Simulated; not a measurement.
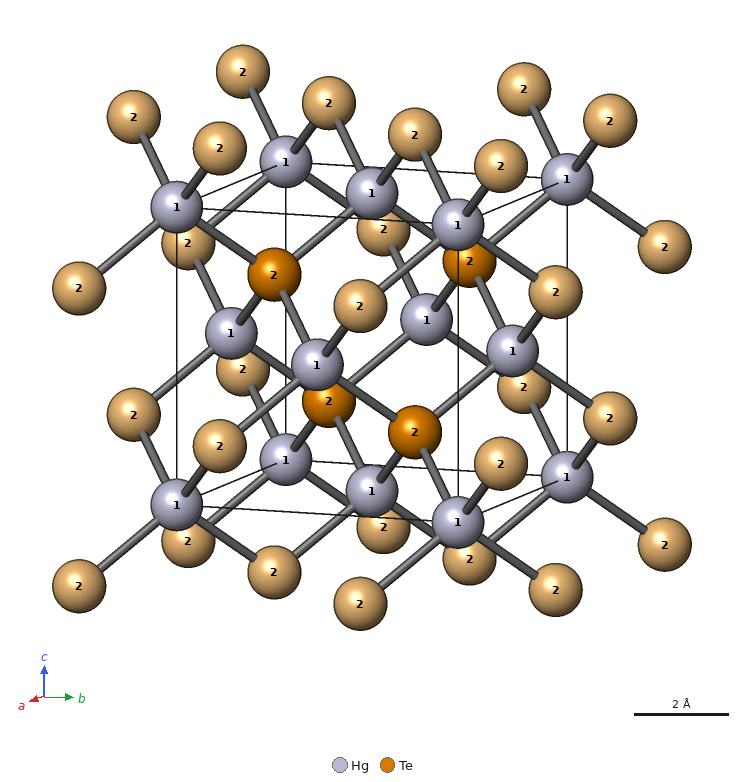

Figure 1. The input geometry (ball-and-stick view of the cell 4 times as large as that of the calculation, set on its symmetry axes, seen slightly off an axis; neighbours outside the cell are drawn fainter; atoms are numbered from 1 in the order of the input). Near neighbours in the crystal (not all of them lie inside the picture): Hg has 4 Te at 2.79 Å; Te has 4 Hg at 2.79 Å.

Geometry relaxation of HgTe (part 1 of 2)

- system: HgTe (F-43m, 2 atoms in the cell)
- method: DFT LDA, scalar-relativistic, plane waves, PAW, no spin polarisation

The structure derives from an entry of the Crystallography Open Database. It belongs to a series of runs on one base structure; here: relaxed at 16 GPa. Figures and captions count atoms from 1; the log counts them from 0 in places.

## What the program printed
```
Engine: dft, x86_64-unknown-linux-gnu
Pseudopotentials: kind: paw
Pseudopotential: Hg, paw, valence charge 20, recommended cutoff 420 eV (normal), Hg.paw
Pseudopotential: Te, paw, valence charge 16, recommended cutoff 420 eV (normal), Te.paw
Functional definition: SPW92
  exchange = slater_x
  correlation = pw_c
Crystal: 2 atoms, lattice volume = 66.634 Å³
Basis set: ecut = 420 eV, 1291 PW (Γ)
Bands: 22, of which v1, the nominal top of the filled ones, is band 18 counted from 1 (17 counted from 0)
Symmetry: 24 space group operations
Space group: F-43m (ITA 216), of the structure as read, at distance tolerance 4.1e-5 Å
k-points: 72 of 1728 (time reversal used)
Non-local potential: Hg, projectors of the file, l = 0: 3, l = 1: 2, l = 2: 2, l = 3: 1
Non-local potential: Te, projectors of the file, l = 0: 2, l = 1: 2, l = 2: 2, l = 3: 2
PAW form: soft (Blöchl's): semilocal exchange-correlation on the pseudo side does not see the compensation charge
PAW frozen core: Hg, regenerated for the run's functional, and the local potential with it (the file was generated under x = pbe(κ = 0.804, μ = 0.2195149727645171), c = pbe(β = 0.06672455060314922))
PAW frozen core: Te, regenerated for the run's functional, and the local potential with it (the file was generated under x = pbe(κ = 0.804, μ = 0.2195149727645171), c = pbe(β = 0.06672455060314922))
PAW one-centre angular grid: Hg, 590 points (default); XC on 64 Gauss nodes
PAW one-centre angular grid: Te, 590 points (default); XC on 64 Gauss nodes
Initial density: superposition of atomic densities (neutral atoms: chi_scale 0, normalization atom), corrected by the library's trained network
Initial wavefunctions: pseudopotential atomic-orbital guess
Functional: x = slater, c = lda
SCF iter   1: F=—  HF=-20349.894401 eV  |F-HF|=—  |Δ(HF+E_count)|=         —  Δρ=4.58e-3  dr2=9.71e-3  ethr=1.77e-3  ⟨swp⟩=5.8  Hψ=7269  notcnv=0
preconditioner: auto → none  [insulator: Δε(μ)=0.371 eV  Ē_g=10.560 eV  σ=0.150 eV  W_gap=0.54  n_scr=14 (ndim 8)  ℏωp=19.3 eV  f_vac=0.180  D(μ)=0.09/eV (n_scr^D=0)  ε∞_Penn≈4.3]
SCF iter   2: F=—  HF=-20349.891171 eV  |F-HF|=—  |Δ(HF+E_count)|=   3.23e-3  Δρ=1.91e-3  dr2=8.56e-4  ethr=2.70e-5  ⟨swp⟩=2.2  Hψ=3169  notcnv=0
SCF iter   3: F=—  HF=-20349.891200 eV  |F-HF|=—  |Δ(HF+E_count)|=   2.84e-5  Δρ=7.09e-4  dr2=1.30e-4  ethr=2.38e-6  ⟨swp⟩=1.0  Hψ=1584  notcnv=0
SCF iter   4: F=—  HF=-20349.891212 eV  |F-HF|=—  |Δ(HF+E_count)|=   1.24e-5  Δρ=1.09e-4  dr2=1.05e-5  ethr=3.60e-7  ⟨swp⟩=2.6  Hψ=2683  notcnv=0
SCF iter   5: F=—  HF=-20349.891206 eV  |F-HF|=—  |Δ(HF+E_count)|=   6.43e-6  Δρ=1.89e-5  dr2=1.94e-7  ethr=2.91e-8  ⟨swp⟩=2.0  Hψ=2163  notcnv=0
SCF iter   6: F=-20349.891206 eV  HF=-20349.891206 eV  |F-HF|=8.05e-9  |Δ(HF+E_count)|=   2.71e-8  Δρ=4.89e-6  dr2=1.27e-8  ethr=2.78e-10  ⟨swp⟩=9.9  Hψ=11077  notcnv=0
SCF 1 converged in 6 iterations: F = -20349.891206 eV  dr2 = 1.27e-8
  greatest PAW one-centre occupation: 1.000 electrons in one spin orbital (limit 2), on the Hg atom at site 0 (counted from 0), in its partial waves of l = 0
relax step   1: F+E_penalty+E_count = -20349.89120564 eV  Δ(F+E_penalty+E_count) = +0.000e0 eV  max|allowed force component| = 8.327e-17 eV/Å  Δτ_max = 0.0000 Å  P = -0.000 GPa  Ω = 66.634 Å³  (6 SCF iters, dr2 threshold 1.00e-7 eV, accepted)
Crystal: 2 atoms, lattice volume = 57.356 Å³
Basis set: ecut = 420 eV, 1139 PW (Γ)
Initial density: handed on by an earlier stage of this run
Initial wavefunctions: those handed on with the density
iter 1 solved again at ethr=7.42e-5 eV; its pass at ethr=3.10e-3 eV (dr2=2.67e-2 eV) is discarded
SCF iter   1: F=—  HF=-20349.643529 eV  |F-HF|=—  |Δ(HF+E_count)|=         —  Δρ=6.01e-3  dr2=2.79e-2  ethr=7.42e-5  ⟨swp⟩=1.4  Hψ=9773  notcnv=0
preconditioner: auto → none  [insulator: Δε(μ)=0.550 eV  Ē_g=11.323 eV  σ=0.150 eV  W_gap=0.72  n_scr=14 (ndim 8)  ℏωp=20.8 eV  f_vac=0.117  D(μ)=0.05/eV (n_scr^D=0)  ε∞_Penn≈4.4]
SCF iter   2: F=—  HF=-20349.635809 eV  |F-HF|=—  |Δ(HF+E_count)|=   7.72e-3  Δρ=2.78e-3  dr2=4.11e-3  ethr=7.42e-5  ⟨swp⟩=2.0  Hψ=2163  notcnv=0
SCF iter   3: F=—  HF=-20349.634542 eV  |F-HF|=—  |Δ(HF+E_count)|=   1.27e-3  Δρ=1.00e-3  dr2=3.53e-4  ethr=1.14e-5  ⟨swp⟩=2.0  Hψ=2730  notcnv=0
SCF iter   4: F=—  HF=-20349.634474 eV  |F-HF|=—  |Δ(HF+E_count)|=   6.77e-5  Δρ=1.32e-4  dr2=5.26e-6  ethr=9.80e-7  ⟨swp⟩=2.7  Hψ=2654  notcnv=0
SCF iter   5: F=—  HF=-20349.634470 eV  |F-HF|=—  |Δ(HF+E_count)|=   3.77e-6  Δρ=2.69e-5  dr2=2.19e-7  ethr=1.46e-8  ⟨swp⟩=2.8  Hψ=2795  notcnv=0
SCF iter   6: F=-20349.634470 eV  HF=-20349.634470 eV  |F-HF|=3.97e-10  |Δ(HF+E_count)|=   3.74e-8  Δρ=3.59e-6  dr2=3.79e-9  ethr=5.56e-10  ⟨swp⟩=10.3  Hψ=11194  notcnv=0
SCF 2 converged in 6 iterations: F = -20349.634470 eV  dr2 = 3.79e-9
relax step   2: F+E_penalty+E_count = -20349.63447036 eV  Δ(F+E_penalty+E_count) = +2.567e-1 eV  max|allowed force component| = 1.619e-17 eV/Å  Δτ_max = 0.0000 Å  P = +10.416 GPa  Ω = 57.356 Å³  energy of the carried Pulay correction = +2.097e-3 eV  (6 SCF iters, dr2 threshold 2.00e-7 eV, accepted)
Crystal: 2 atoms, lattice volume = 53.382 Å³
Basis set: ecut = 420 eV, 1037 PW (Γ)
iter 1 solved again at ethr=2.01e-5 eV; its pass at ethr=3.10e-3 eV (dr2=7.25e-3 eV) is discarded
SCF iter   1: F=—  HF=-20349.285739 eV  |F-HF|=—  |Δ(HF+E_count)|=         —  Δρ=3.39e-3  dr2=8.26e-3  ethr=2.01e-5  ⟨swp⟩=2.0  Hψ=9423  notcnv=0
preconditioner: auto → none  [insulator: Δε(μ)=0.572 eV  Ē_g=11.804 eV  σ=0.150 eV  W_gap=0.73  n_scr=14 (ndim 8)  ℏωp=21.6 eV  f_vac=0.097  D(μ)=0.04/eV (n_scr^D=0)  ε∞_Penn≈4.3]
SCF iter   2: F=—  HF=-20349.283369 eV  |F-HF|=—  |Δ(HF+E_count)|=   2.37e-3  Δρ=1.58e-3  dr2=1.14e-3  ethr=2.01e-5  ⟨swp⟩=2.0  Hψ=2172  notcnv=0
SCF iter   3: F=—  HF=-20349.283027 eV  |F-HF|=—  |Δ(HF+E_count)|=   3.42e-4  Δρ=6.00e-4  dr2=1.07e-4  ethr=3.18e-6  ⟨swp⟩=2.0  Hψ=2161  notcnv=0
SCF iter   4: F=—  HF=-20349.283012 eV  |F-HF|=—  |Δ(HF+E_count)|=   1.45e-5  Δρ=6.06e-5  dr2=1.32e-6  ethr=2.98e-7  ⟨swp⟩=2.4  Hψ=2171  notcnv=0
SCF iter   5: F=-20349.283012 eV  HF=-20349.283012 eV  |F-HF|=2.54e-9  |Δ(HF+E_count)|=   2.14e-7  Δρ=1.37e-5  dr2=5.89e-8  ethr=5.56e-10  ⟨swp⟩=12.1  Hψ=12575  notcnv=0
SCF 3 converged in 5 iterations: F = -20349.283012 eV  dr2 = 5.89e-8
relax step   3: F+E_penalty+E_count = -20349.28301227 eV  Δ(F+E_penalty+E_count) = +3.515e-1 eV  max|allowed force component| = 2.082e-17 eV/Å  Δτ_max = 0.0000 Å  P = +18.506 GPa  Ω = 53.382 Å³  energy of the carried Pulay correction = +3.095e-3 eV  (5 SCF iters, dr2 threshold 2.00e-7 eV, accepted)
Crystal: 2 atoms, lattice volume = 54.553 Å³
Basis set: ecut = 420 eV, 1067 PW (Γ)
iter 1 solved again at ethr=2.06e-6 eV; its pass at ethr=3.10e-3 eV (dr2=7.42e-4 eV) is discarded
SCF iter   1: F=—  HF=-20349.408166 eV  |F-HF|=—  |Δ(HF+E_count)|=         —  Δρ=1.06e-3  dr2=8.54e-4  ethr=2.06e-6  ⟨swp⟩=2.3  Hψ=9485  notcnv=0
preconditioner: auto → none  [insulator: Δε(μ)=0.561 eV  Ē_g=11.725 eV  σ=0.150 eV  W_gap=0.72  n_scr=14 (ndim 8)  ℏωp=21.3 eV  f_vac=0.112  D(μ)=0.04/eV (n_scr^D=0)  ε∞_Penn≈4.3]
SCF iter   2: F=—  HF=-20349.407923 eV  |F-HF|=—  |Δ(HF+E_count)|=   2.44e-4  Δρ=5.04e-4  dr2=1.17e-4  ethr=2.06e-6  ⟨swp⟩=2.0  Hψ=2175  notcnv=0
SCF iter   3: F=—  HF=-20349.407889 eV  |F-HF|=—  |Δ(HF+E_count)|=   3.40e-5  Δρ=1.93e-4  dr2=1.13e-5  ethr=3.25e-7  ⟨swp⟩=2.0  Hψ=2161  notcnv=0
SCF iter   4: F=-20349.407887 eV  HF=-20349.407887 eV  |F-HF|=1.47e-7  |Δ(HF+E_count)|=   1.77e-6  Δρ=1.99e-5  dr2=1.94e-7  ethr=5.56e-10  ⟨swp⟩=8.7  Hψ=12502  notcnv=0
SCF 4 converged in 4 iterations: F = -20349.407887 eV  dr2 = 1.94e-7
relax step   4: F+E_penalty+E_count = -20349.40788668 eV  Δ(F+E_penalty+E_count) = -1.249e-1 eV  max|allowed force component| = 4.395e-17 eV/Å  Δτ_max = 0.0000 Å  P = +15.797 GPa  Ω = 54.553 Å³  energy of the carried Pulay correction = +2.794e-3 eV  (4 SCF iters, dr2 threshold 2.00e-7 eV, accepted)
Crystal: 2 atoms, lattice volume = 54.463 Å³
iter 1 solved again at ethr=4.56e-9 eV; its pass at ethr=3.10e-3 eV (dr2=1.64e-6 eV) is discarded
SCF iter   1: F=—  HF=-20349.399025 eV  |F-HF|=—  |Δ(HF+E_count)|=         —  Δρ=7.54e-5  dr2=4.01e-6  ethr=4.56e-9  ⟨swp⟩=3.0  Hψ=9399  notcnv=0
eigensolver tolerance schedule calibrated: the retry pair's looser diagonalisation under-reported the residual by θ = 0.59 (0.10/decade); ethr = c·dr2/N_el runs at the constant in force after the calibration composes with the one it found (an armed cap, an earlier calibration), c = 9.7e-2
preconditioner: auto → none  [insulator: Δε(μ)=0.565 eV  Ē_g=11.720 eV  σ=0.150 eV  W_gap=0.72  n_scr=14 (ndim 8)  ℏωp=21.3 eV  f_vac=0.110  D(μ)=0.04/eV (n_scr^D=0)  ε∞_Penn≈4.3]
SCF iter   2: F=—  HF=-20349.399024 eV  |F-HF|=—  |Δ(HF+E_count)|=   1.20e-6  Δρ=3.31e-5  dr2=5.24e-7  ethr=4.56e-9  ⟨swp⟩=2.0  Hψ=2824  notcnv=0
SCF iter   3: F=-20349.399024 eV  HF=-20349.399024 eV  |F-HF|=1.84e-8  |Δ(HF+E_count)|=   1.80e-7  Δρ=1.06e-5  dr2=3.68e-8  ethr=2.79e-10  ⟨swp⟩=10.3  Hψ=11471  notcnv=0
SCF 5 converged in 3 iterations: F = -20349.399024 eV  dr2 = 3.68e-8
relax step   5: F+E_penalty+E_count = -20349.39902409 eV  Δ(F+E_penalty+E_count) = +8.863e-3 eV  max|allowed force component| = 5.320e-17 eV/Å  Δτ_max = 0.0000 Å  P = +15.993 GPa  Ω = 54.463 Å³  energy of the carried Pulay correction = +2.817e-3 eV  (3 SCF iters, dr2 threshold 1.03e-7 eV, accepted)
Initial wavefunctions: pseudopotential atomic-orbital guess (no wavefunctions were taken with the density)
iter 1 solved again at ethr=2.57e-7 eV; its pass at ethr=3.10e-3 eV (dr2=9.25e-5 eV) is discarded
SCF iter   1: F=—  HF=-20349.396597 eV  |F-HF|=—  |Δ(HF+E_count)|=         —  Δρ=3.17e-4  dr2=7.88e-6  ethr=2.57e-7  ⟨swp⟩=3.4  Hψ=11543  notcnv=0
preconditioner: auto → none  [insulator: Δε(μ)=0.565 eV  Ē_g=11.721 eV  σ=0.150 eV  W_gap=0.72  n_scr=14 (ndim 8)  ℏωp=21.3 eV  f_vac=0.113  D(μ)=0.04/eV (n_scr^D=0)  ε∞_Penn≈4.3]
SCF iter   2: F=—  HF=-20349.396596 eV  |F-HF|=—  |Δ(HF+E_count)|=   1.31e-6  Δρ=1.48e-4  dr2=1.76e-6  ethr=2.19e-8  ⟨swp⟩=2.0  Hψ=2734  notcnv=0
SCF iter   3: F=—  HF=-20349.396593 eV  |F-HF|=—  |Δ(HF+E_count)|=   2.87e-6  Δρ=3.61e-5  dr2=4.10e-7  ethr=4.88e-9  ⟨swp⟩=2.0  Hψ=2042  notcnv=0
SCF iter   4: F=—  HF=-20349.396593 eV  |F-HF|=—  |Δ(HF+E_count)|=   1.11e-7  Δρ=8.57e-6  dr2=1.38e-8  ethr=1.14e-9  ⟨swp⟩=2.0  Hψ=2809  notcnv=0
SCF iter   5: F=—  HF=-20349.396593 eV  |F-HF|=—  |Δ(HF+E_count)|=  2.04e-10  Δρ=2.20e-6  dr2=5.61e-10  ethr=3.82e-11  ⟨swp⟩=2.0  Hψ=2154  notcnv=0
SCF iter   6: F=—  HF=-20349.396593 eV  |F-HF|=—  |Δ(HF+E_count)|=  1.27e-10  Δρ=2.29e-7  dr2=7.39e-12  ethr=1.56e-12  ⟨swp⟩=2.1  Hψ=2063  notcnv=0
SCF iter   7: F=-20349.396593 eV  HF=-20349.396593 eV  |F-HF|=7.28e-12  |Δ(HF+E_count)|=  7.28e-12  Δρ=1.30e-8  dr2=3.98e-14  ethr=1.00e-12  ⟨swp⟩=6.1  Hψ=6801  notcnv=0
SCF 6 converged in 7 iterations: F = -20349.396593 eV  dr2 = 3.98e-14
relax step   6: F+E_penalty+E_count = -20349.39659286 eV  Δ(F+E_penalty+E_count) = +2.431e-3 eV  max|allowed force component| = 5.782e-17 eV/Å  Δτ_max = 0.0000 Å  P = +15.973 GPa  Ω = 54.463 Å³  stress off target by 2.69e-2 GPa  SCF on the basis re-selected at this cell (its energy is not comparable with the rows above)  (7 SCF iters)
basis re-selected at this cell: Δ(F+E_penalty+E_count) = +2.431e-3 eV, ΔP = -0.020 GPa vs the last step (what re-selecting the basis moved, of the pressure what is left beyond the Pulay correction that the steps carried, after the strain that the cell walked since its last selection, with what the two solves' SCF thresholds leave and, on support functions, any second-order correction that the steps lacked; it is no measure of the basis error at this ecutwfc). The dense FFT grid was sized anew with the basis: this SCF ran on 30×30×30 points, the steps before it on 32×32×32, so part of this shift can come from that change (see relax.cell in the input reference). This SCF's stress stands 2.69e-2 GPa from its target on what of the cell is left free (relax.cell.stress_tol is 2.00e-2 GPa) and its largest allowed force component is 5.78e-17 eV/Å (relax.f_tol is 1.00e-3 eV/Å): not within both, so this SCF does not close the relaxation
Crystal: 2 atoms, lattice volume = 54.451 Å³
iter 1 solved again at ethr=1.16e-10 eV; its pass at ethr=3.10e-3 eV (dr2=4.16e-8 eV) is discarded
SCF iter   1: F=—  HF=-20349.395372 eV  |F-HF|=—  |Δ(HF+E_count)|=         —  Δρ=1.09e-5  dr2=8.91e-8  ethr=1.16e-10  ⟨swp⟩=3.0  Hψ=9120  notcnv=0
preconditioner: auto → none  [insulator: Δε(μ)=0.564 eV  Ē_g=11.722 eV  σ=0.150 eV  W_gap=0.72  n_scr=14 (ndim 8)  ℏωp=21.3 eV  f_vac=0.112  D(μ)=0.04/eV (n_scr^D=0)  ε∞_Penn≈4.3]
SCF iter   2: F=—  HF=-20349.395372 eV  |F-HF|=—  |Δ(HF+E_count)|=   2.51e-8  Δρ=5.28e-6  dr2=1.30e-8  ethr=1.16e-10  ⟨swp⟩=2.0  Hψ=2823  notcnv=0
SCF iter   3: F=-20349.395372 eV  HF=-20349.395372 eV  |F-HF|=2.47e-10  |Δ(HF+E_count)|=   3.82e-9  Δρ=1.94e-6  dr2=1.19e-9  ethr=5.04e-12  ⟨swp⟩=6.0  Hψ=9212  notcnv=0
SCF 7 converged in 3 iterations: F = -20349.395372 eV  dr2 = 1.19e-9
relax step   7: F+E_penalty+E_count = -20349.39537177 eV  Δ(F+E_penalty+E_count) = +1.221e-3 eV  max|allowed force component| = 5.320e-17 eV/Å  Δτ_max = 0.0000 Å  P = +16.000 GPa  Ω = 54.451 Å³  energy of the carried Pulay correction = +3.170e-6 eV  (3 SCF iters, dr2 threshold 1.81e-9 eV, accepted)
iter 1 solved again at ethr=2.26e-7 eV; its pass at ethr=3.10e-3 eV (dr2=8.15e-5 eV) is discarded
SCF iter   1: F=—  HF=-20349.395368 eV  |F-HF|=—  |Δ(HF+E_count)|=         —  Δρ=2.74e-6  dr2=2.63e-9  ethr=2.26e-7  ⟨swp⟩=3.5  Hψ=11590  notcnv=0
eigensolver tolerance schedule: the retry pair's looser diagonalisation over-reported the residual by 31016.40 of it (diagonalisation noise at an unbounded share of the residual, at the tolerance the schedule requests for it); recorded, not acted on — ethr = c·dr2/N_el stays at c = 1.0e-1
SCF iter   2: F=—  HF=-20349.395372 eV  |F-HF|=—  |Δ(HF+E_count)|=   3.85e-6  Δρ=1.16e-6  dr2=6.56e-10  ethr=7.30e-12  ⟨swp⟩=4.1  Hψ=4353  notcnv=0
SCF iter   3: F=—  HF=-20349.395372 eV  |F-HF|=—  |Δ(HF+E_count)|=  1.53e-10  Δρ=4.17e-7  dr2=5.77e-11  ethr=1.82e-12  ⟨swp⟩=2.1  Hψ=2215  notcnv=0
SCF iter   4: F=—  HF=-20349.395372 eV  |F-HF|=—  |Δ(HF+E_count)|=  3.64e-12  Δρ=1.70e-7  dr2=8.97e-12  ethr=1.00e-12  ⟨swp⟩=1.0  Hψ=1584  notcnv=0
SCF iter   5: F=-20349.395372 eV  HF=-20349.395372 eV  |F-HF|=0.00e0  |Δ(HF+E_count)|=    0.00e0  Δρ=3.56e-8  dr2=3.59e-13  ethr=1.00e-12  ⟨swp⟩=6.3  Hψ=7161  notcnv=0
SCF 8 converged in 5 iterations: F = -20349.395372 eV  dr2 = 3.59e-13
relax step   8: F+E_penalty+E_count = -20349.39537177 eV  Δ(F+E_penalty+E_count) = -6.912e-11 eV  max|allowed force component| = 5.089e-17 eV/Å  Δτ_max = 0.0000 Å  P = +16.000 GPa  Ω = 54.451 Å³  stress off target by 4.36e-5 GPa  SCF on the basis re-selected at this cell (its energy is not comparable with the rows above)  (5 SCF iters)
```

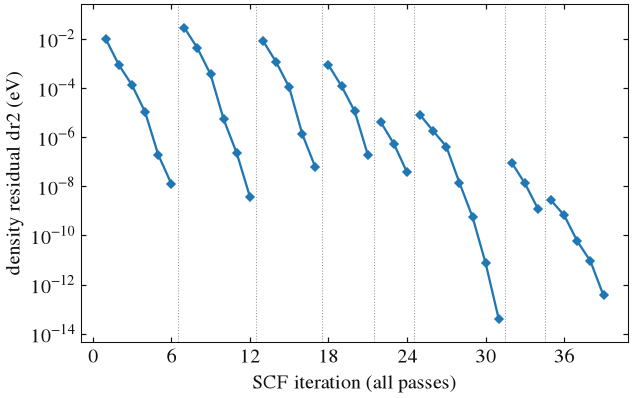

Figure 2. Convergence of the self-consistent field: density residual dr2 against the SCF iteration. The dotted lines part the SCF passes of the relaxation: geometry steps, rejected trials and re-solves on a re-selected basis. The 8 passes take 3 to 7 iterations each, 39 in all.

Time and hardware: the LDA cell relaxation behind this (2 atoms in its input) took 24 s of wall time on one thread of AMD EPYC 9R45 (Zen 5), with a peak memory of 0.48 GiB. The command was `dft run input.yaml --threads 1 --pin off --max-ram 3072MiB --backend cpu --events-out ev --progress --plain --runs-dir out`. The host was shared, so the time is rough. The program was a development build.
